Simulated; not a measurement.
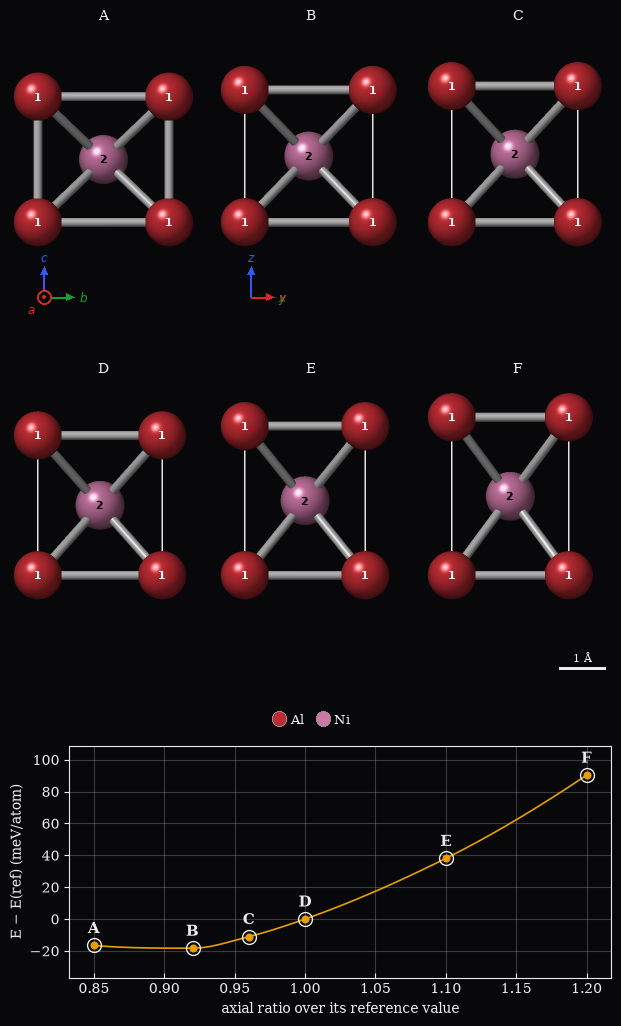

Energy scan for crystalline AlNi (Cmmm), in which the ratio of the cell's length along z to its lengths across, counted as 1 for the reference, is changed at fixed volume (a c/a path), with the atoms kept at their fractional coordinates. x, y and z are the Cartesian axes of the input. The lettered frames are marked on the plot. Style: ball-and-stick. Shown: the cell of the calculation, along the a axis.

All numbers below come from DFT PBE, scalar-relativistic, plane waves, PAW. Set-up: plane-wave cutoff 420 eV; k-point mesh 20 × 20 × 18; occupations gaussian; smearing width 0.15 eV; no spin polarisation. Energies (free energies at the smearing named) are counted from the cell as listed in its source, which wasn't relaxed.

> What does the scan show?

The lowest computed point lies at the relative ratio 0.92 (−18.3 meV/atom). The unrelaxed reference is under a pressure of 5.9 GPa. The distortion keeps the space group Cmmm. At the relative ratio 1.20 the cell of the drawing goes a 2.752 → 2.590 Å, b 2.752 → 2.590 Å, c 3.099 → 3.500 Å.

The computed points:

```
axial ratio over its reference value  E − E(ref) (meV/atom)
                                0.85                  −16.6
                                0.92                  −18.3
                                0.96                  −11.0
                                1.00                    0.0
                                1.10                   38.1
                                1.20                   90.3
```

Timing: 6 of the runs behind this (PBE single point; inputs of 2 atoms) took 19 to 20 s of wall time each (median 20 s), on one thread (processor not recorded). The program was a development build.
